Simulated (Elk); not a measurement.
The coordinates of a crystal:

```cif
data_structure
_symmetry_space_group_name_H-M 'P 1'
_symmetry_Int_Tables_number 1
_cell_length_a 3.9816
_cell_length_b 3.9816
_cell_length_c 4.0629
_cell_angle_alpha 90.000
_cell_angle_beta 90.000
_cell_angle_gamma 90.000
_cell_volume 64.41
loop_
_atom_site_label
_atom_site_type_symbol
_atom_site_fract_x
_atom_site_fract_y
_atom_site_fract_z
_atom_site_occupancy
Sr1 Sr 0.00000 0.00000 0.00000 1
Tl1 Tl 0.50000 0.50000 0.50000 1
```

**Summarise the structure in words.**

The structure is one of SrTl. Strictly the space group is P4/mmm (No. 123, within 0.01 Å). It is a distorted form of a primitive cubic structure, space group Pm-3m (No. 221) within 0.25 Å: caesium chloride (CsCl, B2) type. The cell has 2 atoms, namely 1 Sr, 1 Tl. Sr is linked to eight Tl in a cubic arrangement at 3.47 Å. The Tl atoms are each bonded to eight Sr in a cubic arrangement at 3.47 Å. The bonds build a three-dimensional framework.

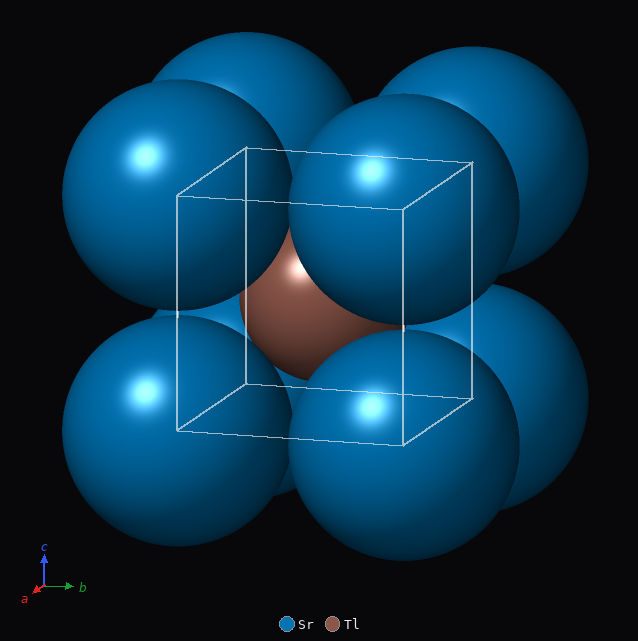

Space-filling drawing of the structure, looking slightly off an axis. Atoms at the boundary of the unit cell (the box) are drawn once for each face, edge or corner they touch. Colours: strontium blue, thallium brown.

The starting point was a structure listed in the Materials Project. The cell was then strained or its atoms displaced on purpose. It went into a calculation with Elk.

The Elk run behind this (2 atoms in its input) took 26 s of wall time on one thread (processor not recorded).
